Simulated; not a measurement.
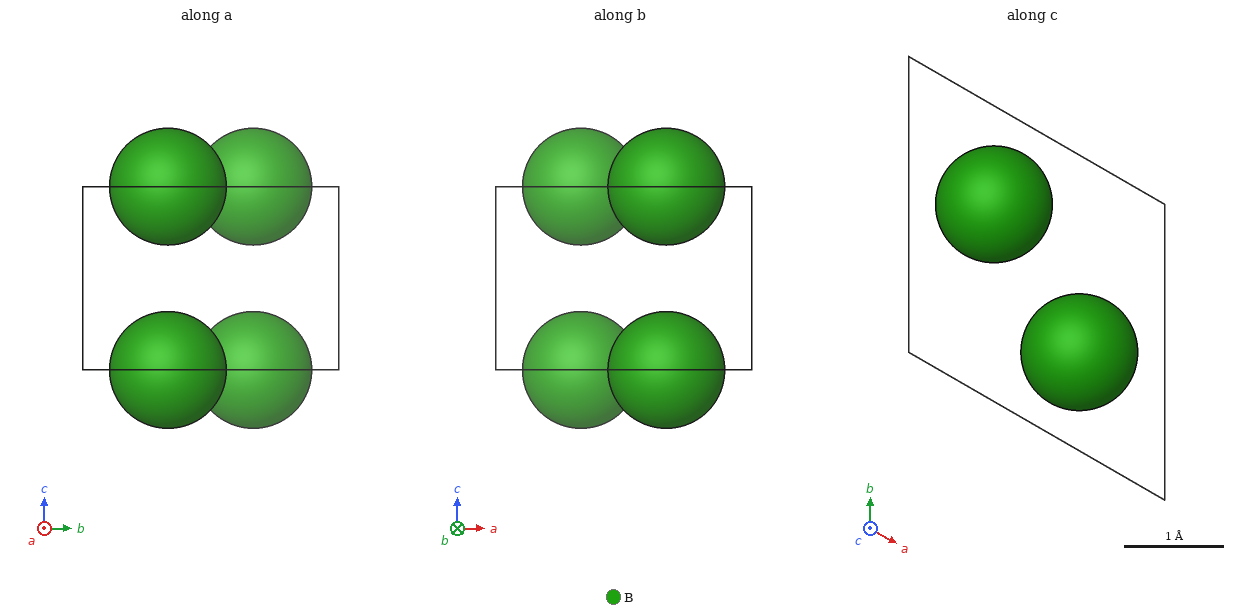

Shown here is a spheres-only view of the crystal, taken along the a axis, along the b axis and along the c axis. The conventional unit cell is drawn as a box.

Lattice: a = 3.01 Å, b = 3.01 Å, c = 1.87 Å, α = 90.00°, β = 90.00°, γ = 120.00°.

How many atoms are there in one cell?

2 (boron), counting shared atoms by their share.

What is the Hermann-Mauguin symbol of the space group?

P6/mmm (No. 191), with B on 2c.

Provenance: a structure listed in the Materials Project, with elements exchanged, so it need not be a known form of the compound. The geometry comes from a coarse first relaxation with DFT PBE+D3(BJ), scalar-relativistic, plane waves, PAW.

Time and hardware: the PBE+D3(BJ) cell relaxation behind this (2 atoms in its input) took 17 s on one thread of Arm Neoverse V2, with a peak memory of 0.27 GiB. The host was shared, and the program was a development build.
